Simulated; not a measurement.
Cell and atoms:

```
W N
1.0
     3.01524    0.00000    0.00000
    -1.50762    2.61127    0.00000
     0.00000    0.00000   15.53463
W N
3 6
Cartesian
  0.0000 0.0000 0.0000
  1.5076 0.8704 5.1782
  0.0000 1.7408 10.3564
  0.0000 1.7408 14.4944
  0.0000 0.0000 11.3967
  0.0000 0.0000 4.1379
  1.5076 0.8704 1.0403
  1.5076 0.8704 9.3161
  0.0000 1.7408 6.2185
```

### Work out the structure from the coordinates.

The material is WN2. The lattice is rhombohedral (trigonal R) and the space group R-3m (No. 166). Among the common structure types it is cadmium chloride (CdCl₂) type. The cell comprises 3 formula units: 3 W, 6 N. Around each W lie six N in a distorted octahedral arrangement at 2.03 Å. The neighbours of N are three W in a trigonal pyramidal arrangement at 2.03 Å. Some metal-metal contacts may not be counted. The contacts within bonding distance build WN2 layers parallel to (001).

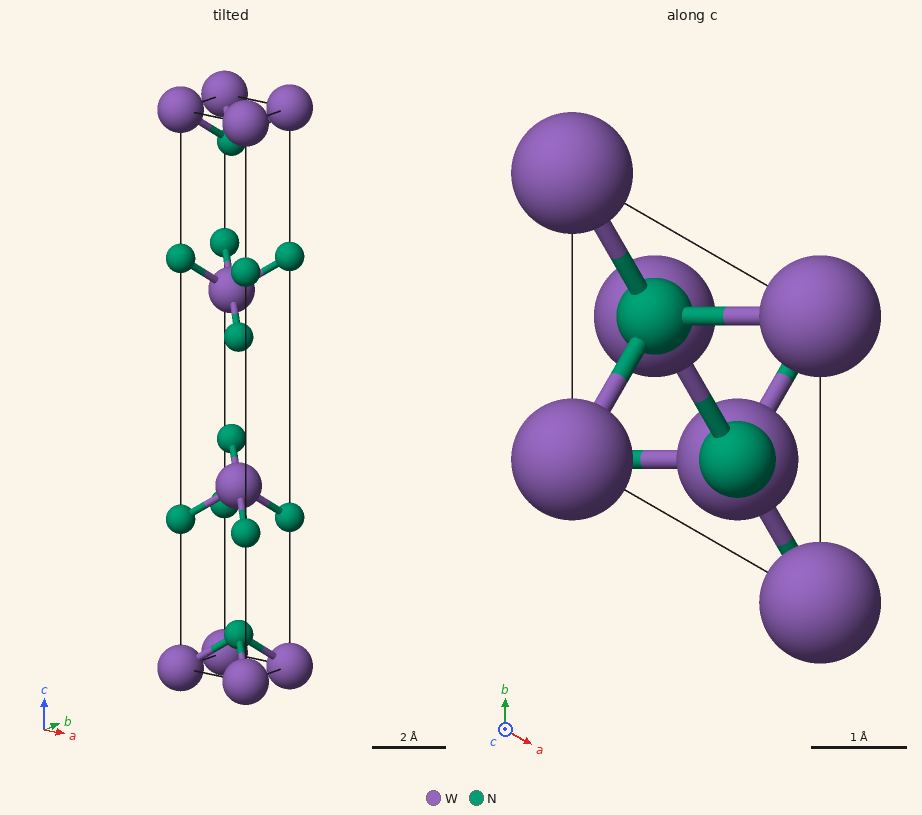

The figure gives a ball-and-stick picture of the atoms, viewed slightly off an axis and along the c axis. Atoms at the boundary of the conventional unit cell (the box) are drawn once for each face, edge or corner they touch. Colours: tungsten purple, nitrogen teal.

The structure comes from a structure based on an entry of the Crystallography Open Database. It was relaxed at fixed volume with the program, DFT PBE+D3(BJ), scalar-relativistic, plane waves, PAW.

Time and hardware: the PBE+D3(BJ) fixed-volume relaxation behind this (3 atoms in its input) took 49 s of wall time on one thread of Intel Xeon 6975P-C (Granite Rapids). Command: `dft run input.yaml --threads 1 --pin off --max-ram 2560MiB --backend cpu --events-out ev --progress --plain --runs-dir out`. The host was shared, so the time is rough. The program was a development build.
